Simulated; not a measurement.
VRu

The calculation's input:

```
crystal:
  lattice:
    - [3.0, -0.015, 0.0]
    - [-0.015, 3.0, 0.0]
    - [0.0, 0.0, 3.0]
  atoms:
    - { symbol: V, position: [0.5, 0.5, 0.5], spin: 0.21 }
    - { symbol: Ru, position: [0.0, 0.0, 0.0] }
basis:
  ecutwfc: 420
kpoints:
  mp_grid: { grid: [16, 16, 16] }
hamiltonian:
  xc: pbesol
scf:
  occupations: { method: gaussian, width: 0.15 }
output:
  forces: true
  stress: true
  eigenvalues: true
  populations: true
  write_density: true
  write_potential: true
  elf: true
  volumetric_format: npy
magnetization:
  spin_polarized: true
```

Run with:

```sh
dft run input.yaml --threads 1 --pin off --max-ram 2560MiB --backend cpu --events-out ev --progress --plain --runs-dir out
```

Below, planes, directions and counts refer to the conventional cell (a = 4.22 Å, b = 4.26 Å, c = 3.00 Å, α = 90.00°, β = 90.00°, γ = 90.00°).

Space group Cmmm; changed on purpose from its base cell (strain -0.0100 x Voigt [0, 0, 0, 0, 0, 1], atoms carried along); computed pressure about −7 GPa in this cell; spin-polarised.

The calculation used an electronic-structure code, DFT PBEsol, scalar-relativistic, plane waves, PAW.

The density is the valence pseudo-density of a PAW calculation; it isn't the true density close to the nuclei.

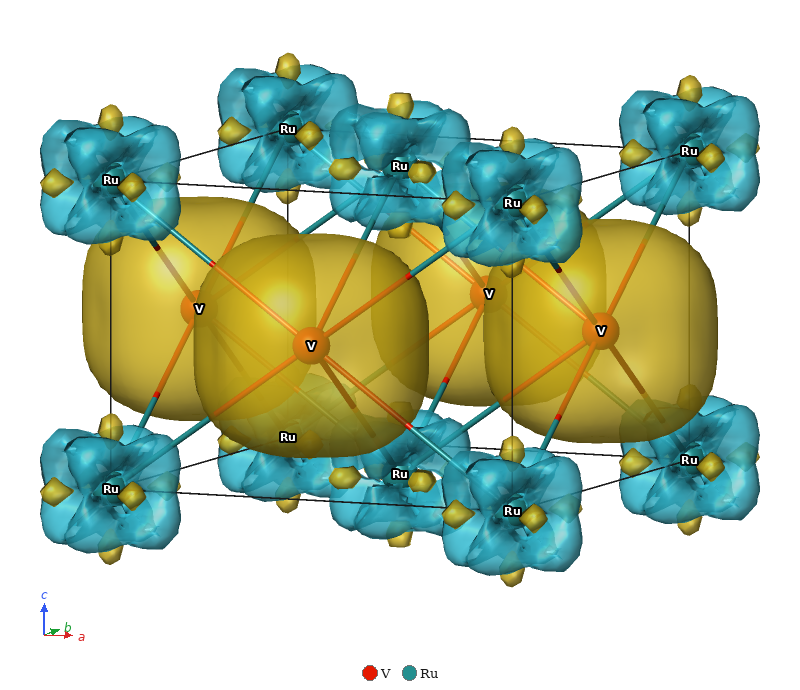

Figure 1. Isosurfaces of the spin density (up minus down) at +0.01 (yellow) and −0.01 e/Å³ (cyan), seen slightly off an axis. Sticks mark near contacts.

Q: Which atoms carry the moments, and with what signs?

A: The largest spin moments sit on V: +0.3 μB (×2) in one cell of 4 atoms: parallel main moments, as the calculation's own cell holds one site of this kind. The cell of the calculation (2 atoms) carries 0.4 μB of net spin moment.

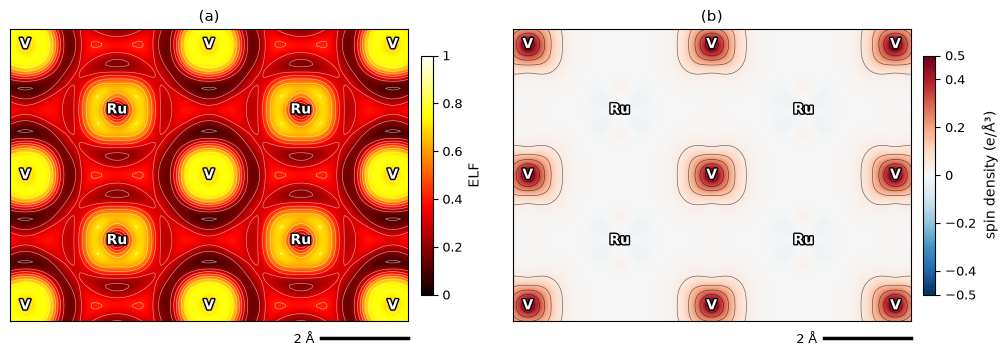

Figure 2. (a) ELF; (b) magnetisation density (up minus down) on the (010) plane of the conventional cell.

Q: What does the map show?

A: Atoms in the plane: V and Ru.
V–Ru (2.59 Å): the ELF is about 0.30 at the midpoint (no localised pair shows between them).
The features right at V and Ru lie inside the PAW spheres, where the map follows smoothed inner orbitals and isn't to be read closely.

Q: Metal or insulator at this level of theory?

A: It is gapless in this calculation (a metal or semimetal).

Run time: the PBEsol single point behind this (2 atoms in its input) took 1.9 min of wall time on one thread of Arm Neoverse V1, with a peak memory of 0.76 GiB. The host was shared, so the time is rough. The program was a development build.
